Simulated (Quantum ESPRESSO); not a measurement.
# Geometry relaxation of NaI (part 2 of 2)

The same run, continued: NaI (I4/mmm, 2 atoms in the cell); Kohn-Sham DFT of a periodic cell, WC with D2, JTH 2.0 LDA, no spin polarisation (Quantum ESPRESSO 7.5); cutoff 612.26 eV, 7×7×7 k-mesh, fermi-dirac of 0.05 eV. The structure derives from an entry of the Crystallography Open Database.

Geometry of the input (Å; fractional positions):
```
0.0000  3.2364  3.2688
3.2364  0.0000  3.2688
3.2364  3.2364  0.0000
I  0.5000  0.5000  0.5000
Na 0.0000  0.0000  0.0000
```

What the program printed, continued
```
   -48.6452 -20.7230 -20.7228 -20.7226  -9.3203   1.0715   1.4859   1.5053
     6.0350   8.7273  10.0012  10.0174  10.0292  11.7414

          k = 0.3046 0.1015-0.1005 (  2355 PWs)   bands (ev):

   -48.6452 -20.7249 -20.7233 -20.7228  -9.2197   0.3896   1.3472   1.3627
     6.8222   8.4466   9.1092  10.1264  10.9163  12.1615

          k = 0.4061 0.2030-0.2010 (  2361 PWs)   bands (ev):

   -48.6452 -20.7267 -20.7235 -20.7230  -9.1068  -0.2172   1.1640   1.2742
     7.0739   8.5102   9.4223   9.6688  12.0931  13.1942

          k =-0.2030-0.4061 0.4021 (  2359 PWs)   bands (ev):

   -48.6452 -20.7270 -20.7236 -20.7232  -9.0707  -0.3806   1.0278   1.3144
     7.1287   8.4163   9.3947  10.2211  12.6587  13.0533

          k =-0.1015-0.3046 0.3015 (  2359 PWs)   bands (ev):

   -48.6452 -20.7262 -20.7234 -20.7230  -9.1424  -0.0364   1.0582   1.4459
     7.1770   8.7934   9.1926   9.5146  11.2437  13.1162

          k =-0.0000-0.2030 0.2010 (  2349 PWs)   bands (ev):

   -48.6452 -20.7246 -20.7227 -20.7227  -9.2616   0.5985   1.2995   1.5777
     6.5638   8.7494   9.5053  10.0555  10.1128  11.8850

          k = 0.4061-0.0000 0.0000 (  2369 PWs)   bands (ev):

   -48.6452 -20.7251 -20.7240 -20.7234  -9.1591   0.2521   1.1543   1.1861
     6.8627   7.7128   9.3101  11.1356  11.1963  12.4472

          k = 0.5076 0.1015-0.1005 (  2364 PWs)   bands (ev):

   -48.6452 -20.7260 -20.7242 -20.7237  -9.0733  -0.0528   0.8950   1.0738
     6.8286   7.7492   9.5543  10.9939  12.2048  13.8226

          k =-0.1015-0.5076 0.5026 (  2357 PWs)   bands (ev):

   -48.6452 -20.7261 -20.7246 -20.7237  -9.0278  -0.0917   0.4827   1.1175
     7.0509   8.4227   9.7323  10.4203  11.9295  13.3418

          k = 0.0000-0.4061 0.4021 (  2343 PWs)   bands (ev):

   -48.6452 -20.7260 -20.7242 -20.7232  -9.0596  -0.0209   0.4715   1.2779
     7.5840   8.5981   9.2221   9.9566  11.7644  12.4875

          k = 0.6091 0.0000 0.0000 (  2357 PWs)   bands (ev):

   -48.6452 -20.7259 -20.7244 -20.7240  -9.0292  -0.1912   0.9211   0.9604
     6.2418   7.1712  10.9150  12.4884  12.6292  13.3220

          k =-0.0000-0.6091 0.6031 (  2350 PWs)   bands (ev):

   -48.6452 -20.7257 -20.7248 -20.7239  -9.0088  -0.1580   0.6599   0.9602
     6.4235   7.5013  10.8828  11.7235  12.2587  14.3035

          k =-0.0000-0.0000 0.2010 (  2357 PWs)   bands (ev):

   -48.6452 -20.7238 -20.7226 -20.7226  -9.3225   1.0870   1.4965   1.4965
     6.0229   8.7040   9.9272  10.0514  10.0514  11.8238

          k = 0.2030 0.2030 0.0000 (  2351 PWs)   bands (ev):

   -48.6452 -20.7244 -20.7234 -20.7224  -9.2599   0.5748   1.3138   1.5800
     6.5632   8.7293   9.5139  10.0972  10.1517  11.8735

          k = 0.3046 0.3046-0.1005 (  2363 PWs)   bands (ev):

   -48.6452 -20.7263 -20.7238 -20.7226  -9.1409  -0.0540   1.0611   1.4560
     7.1739   8.8032   9.1657   9.5548  11.2711  13.0363

          k =-0.3046-0.3046 0.5026 (  2358 PWs)   bands (ev):

   -48.6452 -20.7270 -20.7238 -20.7230  -9.0712  -0.3832   1.0178   1.3292
     7.1335   8.4012   9.4421  10.2073  12.6690  13.0639

          k =-0.2030-0.2030 0.4021 (  2362 PWs)   bands (ev):

   -48.6452 -20.7267 -20.7234 -20.7231  -9.1096  -0.2074   1.1521   1.2878
     7.0795   8.4707   9.4392   9.7254  12.1132  13.1435

          k =-0.1015-0.1015 0.3015 (  2357 PWs)   bands (ev):

   -48.6452 -20.7251 -20.7230 -20.7229  -9.2232   0.4052   1.3561   1.3585
     6.8122   8.4510   9.0448  10.1861  10.9329  12.1803

          k = 0.4061 0.2030 0.0000 (  2352 PWs)   bands (ev):

   -48.6452 -20.7257 -20.7241 -20.7228  -9.1263   0.0676   0.9397   1.2814
     7.4573   8.2575   8.5855  10.4979  11.2341  13.6929

          k =-0.2030-0.4061 0.6031 (  2348 PWs)   bands (ev):

   -48.6452 -20.7261 -20.7245 -20.7232  -9.0500  -0.1402   0.6642   1.1385
     7.7263   8.0443   9.2228  10.2466  12.2018  13.2635

          k =-0.1015-0.3046 0.5026 (  2348 PWs)   bands (ev):

   -48.6452 -20.7263 -20.7241 -20.7234  -9.0521  -0.1278   0.6629   1.1351
     7.7372   8.0270   9.2625  10.2131  12.2010  13.2371

          k =-0.0000-0.2030 0.4021 (  2354 PWs)   bands (ev):

   -48.6452 -20.7259 -20.7236 -20.7231  -9.1308   0.0926   0.9350   1.2817
     7.4521   8.2826   8.5523  10.4941  11.2538  13.6818

          k = 0.4061 0.0000 0.2010 (  2364 PWs)   bands (ev):

   -48.6452 -20.7259 -20.7237 -20.7234  -9.1266   0.0846   0.9167   1.2898
     7.4475   8.2649   8.5721  10.4578  11.2495  13.6762

          k =-0.1015-0.5076 0.7036 (  2361 PWs)   bands (ev):

   -48.6452 -20.7257 -20.7249 -20.7241  -9.0220  -0.0734   0.6807   0.8607
     6.9106   7.8695   9.7579  11.0897  12.7025  13.8631

          k = 0.0000-0.4061 0.6031 (  2349 PWs)   bands (ev):

   -48.6452 -20.7255 -20.7250 -20.7239  -9.0125   0.1738   0.2400   0.8963
     7.3592   8.5819   9.5143   9.9377  12.5943  13.3215

          k =-0.2030 0.6091-0.4021 (  2357 PWs)   bands (ev):

   -48.6452 -20.7262 -20.7241 -20.7238  -9.0488  -0.1333   0.6537   1.1431
     7.7084   8.0122   9.2257  10.2281  12.1835  13.2239

          k =-0.1015 0.7107-0.5026 (  2353 PWs)   bands (ev):

   -48.6452 -20.7257 -20.7245 -20.7242  -9.0210  -0.0738   0.6528   0.8939
     6.8929   7.8632   9.7018  11.0332  12.8102  13.8349

          k = 0.0000 0.6091-0.4021 (  2347 PWs)   bands (ev):

   -48.6452 -20.7252 -20.7250 -20.7242  -9.0101   0.1630   0.2324   0.9176
     7.3286   8.5522   9.4707   9.8947  12.6633  13.3221

          k =-0.0000-0.0000 0.4021 (  2369 PWs)   bands (ev):

   -48.6452 -20.7254 -20.7235 -20.7235  -9.1656   0.2634   1.1838   1.1838
     6.8382   7.7213   9.2633  11.2124  11.2124  12.5038

          k =-0.3046-0.3046 0.7036 (  2341 PWs)   bands (ev):

   -48.6452 -20.7258 -20.7247 -20.7228  -9.0598  -0.0439   0.4797   1.2944
     7.6030   8.6184   9.1788   9.9727  11.8184  12.5600

          k =-0.2030-0.2030 0.6031 (  2345 PWs)   bands (ev):

   -48.6452 -20.7262 -20.7245 -20.7232  -9.0319  -0.0874   0.4741   1.1370
     7.0693   8.4528   9.7071  10.4480  11.9341  13.3868

          k =-0.1015-0.1015 0.5026 (  2354 PWs)   bands (ev):

   -48.6452 -20.7261 -20.7238 -20.7234  -9.0801  -0.0429   0.9003   1.0910
     6.8278   7.7730   9.5190  11.0434  12.2242  13.8302

          k =-0.1015-0.3046 0.7036 (  2343 PWs)   bands (ev):

   -48.6451 -20.7255 -20.7250 -20.7236  -9.0144   0.1731   0.2335   0.9119
     7.3761   8.6000   9.4641   9.9421  12.6485  13.3161

          k =-0.0000-0.2030 0.6031 (  2354 PWs)   bands (ev):

   -48.6452 -20.7262 -20.7242 -20.7238  -9.0279  -0.0687   0.6824   0.8804
     6.9241   7.8991   9.7184  11.0390  12.7945  13.8668

          k = 0.0000 0.0000 0.6031 (  2354 PWs)   bands (ev):

   -48.6452 -20.7263 -20.7238 -20.7238  -9.0384  -0.1906   0.9626   0.9626
     6.2470   7.1940  10.8529  12.6065  12.6065  13.3360

          k =-0.1015-0.1015 0.7036 (  2364 PWs)   bands (ev):

   -48.6452 -20.7265 -20.7245 -20.7237  -9.0168  -0.1583   0.6724   0.9815
     6.4413   7.5326  10.8231  11.7503  12.2741  14.3704

     the Fermi energy is     2.8675 ev

!    total energy              =    -486.26252254 Ry
     total all-electron energy =      -486.262523 Ry
     estimated scf accuracy    <          3.7E-10 Ry
     smearing contrib. (-TS)   =      -0.00000000 Ry
     internal energy E=F+TS    =    -486.26252254 Ry

     The total energy is F=E-TS. E is the sum of the following terms:
     one-electron contribution =     -85.37343985 Ry
     hartree contribution      =      40.40567997 Ry
     xc contribution           =     -20.57970282 Ry
     ewald contribution        =     -59.75286118 Ry
     Dispersion Correction     =      -0.05150180 Ry
     one-center paw contrib.   =    -360.91069685 Ry

     convergence has been achieved in   7 iterations

     negative rho (up, down):  4.532E-03 0.000E+00

     Forces acting on atoms (cartesian axes, Ry/au):

     atom    1 type  1   force =    -0.00000000    0.00000000    0.00000000
     atom    2 type  2   force =    -0.00000000    0.00000000   -0.00000000

     Total force =     0.000000     Total SCF correction =     0.000000

     Computing stress (Cartesian axis) and pressure

     negative rho (up, down):  4.532E-03 0.000E+00
          total   stress  (Ry/bohr**3)                   (kbar)     P=      -26.36
  -0.00016922  -0.00000000  -0.00000000          -24.89       -0.00       -0.00
  -0.00000000  -0.00016922  -0.00000000           -0.00      -24.89       -0.00
  -0.00000000  -0.00000000  -0.00019912           -0.00       -0.00      -29.29

     BFGS Geometry Optimization
     Energy error            =      1.8E-61 Ry
     Gradient error          =      4.2E-31 Ry/Bohr

     bfgs converged in   1 scf cycles and   0 bfgs steps
     (criteria: energy <  1.0E-05 Ry, force <  1.0E-04 Ry/Bohr)

     End of BFGS Geometry Optimization

     Final energy             =    -486.2625225350 Ry
Begin final coordinates

ATOMIC_POSITIONS (crystal)
I                0.5000000000        0.5000000000        0.5000000000
Na               0.0000000000        0.0000000000        0.0000000000
End final coordinates

=------------------------------------------------------------------------------=
   JOB DONE.
=------------------------------------------------------------------------------=
```

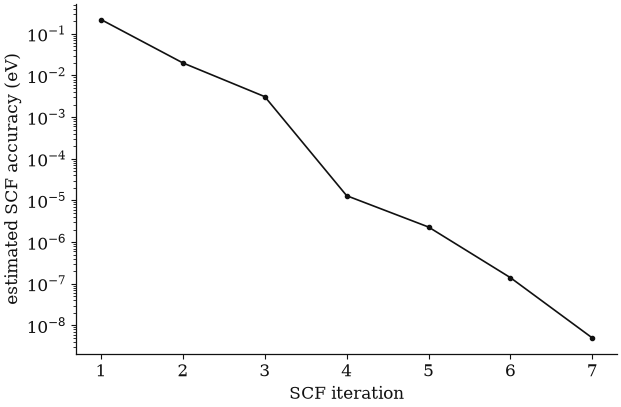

**Figure 1.** Convergence of the self-consistent field: estimated SCF accuracy against the iteration. The field takes 7 iterations in all.

Summary

| quantity | value |
| --- | --- |
| outcome | converged |
| space group (tolerance 0.01 Å) | I4/mmm (139) |
| electrons treated | 16 |
| free energy | −6615.9387 eV |
| Fermi energy | 2.867 eV |
| gap on the k-point mesh | 3.49 eV |
| pressure | −2.64 GPa |
| final volume | 68.48 Å³ |
| largest force (length of the vector) | under 0.001 eV/Å |
| wall time | 14 s |
| peak memory | 0.09 GiB |

Notes

Further notes kept with the run: potentials made for another functional; D2 scale of PBE kept for another functional. Notes on the run: negative rho. Points of doubt noted for this run: d2 scale of pbe kept for another functional; potentials made for another functional.

Hardware: one thread of AMD EPYC 7B13 (Zen 3). The host was shared with other jobs.
